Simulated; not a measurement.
System: NbB₂, space group P6/mmm (No. 191).

Starting cell:
```xyz
3
Lattice="3.0860 0.0000 0.0000 -1.5430 2.6726 0.0000 0.0000 0.0000 3.3060" Properties=species:S:1:pos:R:3 pbc="T T T"
Nb    0.0000    0.0000    0.0000
B     1.5430    0.8909    1.6530
B     0.0000    1.7817    1.6530
```

Computed with an electronic-structure code: plane-wave DFT, no spin polarisation; energies at scaled volumes of the given cell, shape and fractions fixed, counted from the fit's minimum, third-order Birch-Murnaghan fit. Level: r2SCAN with D4.

k mesh 10×10×8; occupations Fermi–Dirac; smearing width 0.05 eV; potentials built-in PAW; wave cutoff 500 eV; density cutoff 2000 eV.

What does the calculation give for the energy against volume? The volume takes the values 8.5434, 8.7252, 8.9070, 9.0887, 9.2705, 9.4523, 9.6341 Å³/atom.

A third-order Birch–Murnaghan fit gives V0 = 9.15 Å³/atom, B0 = 302 GPa and B′ = 4.0. The energy is 42.62 meV/atom at volume 8.5434 Å³/atom and 22.06 meV/atom at 9.6341 Å³/atom; the lowest computed point is at volume 9.0887 Å³/atom (0.40 meV/atom), and no other minimum shows.

```json
{"volume (Å³/atom)": "8.5434", "energy (meV/atom)": "42.62"}
{"volume (Å³/atom)": "8.7252", "energy (meV/atom)": "20.22"}
{"volume (Å³/atom)": "8.9070", "energy (meV/atom)": "6.42"}
{"volume (Å³/atom)": "9.0887", "energy (meV/atom)": "0.40"}
{"volume (Å³/atom)": "9.2705", "energy (meV/atom)": "1.44"}
{"volume (Å³/atom)": "9.4523", "energy (meV/atom)": "8.86"}
{"volume (Å³/atom)": "9.6341", "energy (meV/atom)": "22.06"}
```

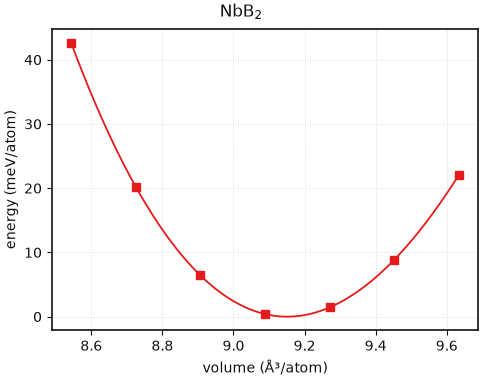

Keep in mind: the atomic fractions, and in a volume scan the shape, are frozen while scaling, which makes layered, chain and framework solids too stiff.

Timing: the r2SCAN+D4 equation of state behind this (3 atoms in its input) needed 21 s (wall time) on 2 threads of Arm Neoverse V1. The host was shared, so the time is rough. The program was a development build.
